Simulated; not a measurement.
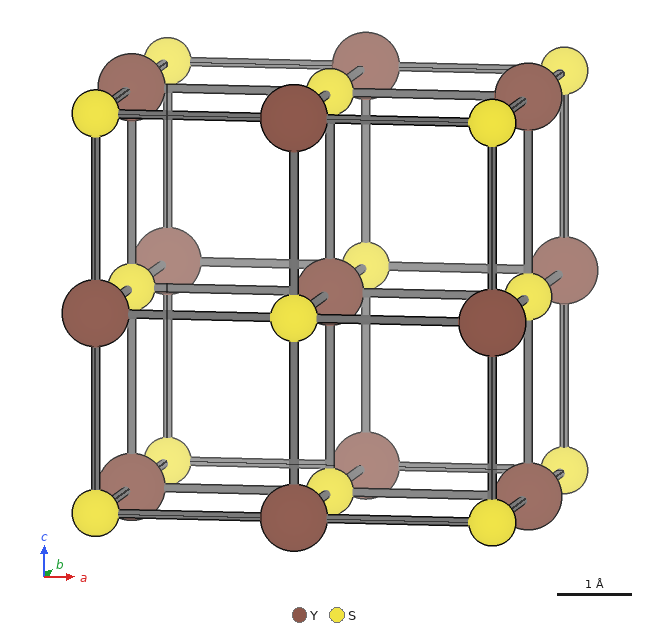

The crystal in a ball-and-stick representation, seen slightly off an axis. The parallelepiped is the conventional unit cell. Cell: a = 5.46 Å, b = 5.46 Å, c = 5.46 Å, α = 90.00°, β = 90.00°, γ = 90.00°.

Provenance: a structure as deposited in the Crystallography Open Database. Earlier steps of the study, as a rule a relaxation of our own, may have changed the cell and positions, so they can lie some per cent off the listed ones. A calculation with the program used it as input.

> Characterise what is shown.

Chemical formula YS. It belongs to space group Fm-3m (No. 225) and has a face-centred cubic lattice. The prototype is rock salt (NaCl type). Cell content 4 Y, 4 S; Z = 4. About every Y there are six S in an octahedral arrangement at about 2.7 Å. S is coordinated by six Y in an octahedral arrangement at about 2.7 Å. The bonds build a three-dimensional framework.

The calculation used DFT PBEsol, scalar-relativistic, plane waves, PAW, with cutoff 420 eV, k-points about 0.14 Å⁻¹ apart, Gaussian smearing of 0.1 eV, no spin polarisation.

> What is the band gap, if any?

A metal: bands cross the Fermi level.

> What net charge does each kind of atom have (Bader)?

Y +1.62 e; S -1.62 e.

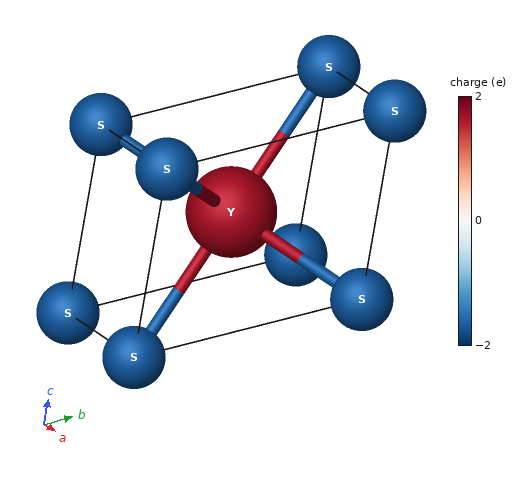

The atoms coloured by those charges. The run's cell of 2 atoms is drawn, so axes and origin can differ from the first picture.

> Is the structure in equilibrium?

Yes. All forces vanish to within 0.01 eV/Å. The pressure is 0.0 GPa, close to zero.

Cost: the PBEsol single point behind this (2 atoms in its input) took 20 s of wall time on one thread of Arm Neoverse V1, with a peak memory of 0.36 GiB. Launch command: `dft run input.yaml --threads 1 --pin off --max-ram 2560MiB --backend cpu --events-out ev --progress --plain --runs-dir out`. The host was shared, so the time is rough. The program was a development build.
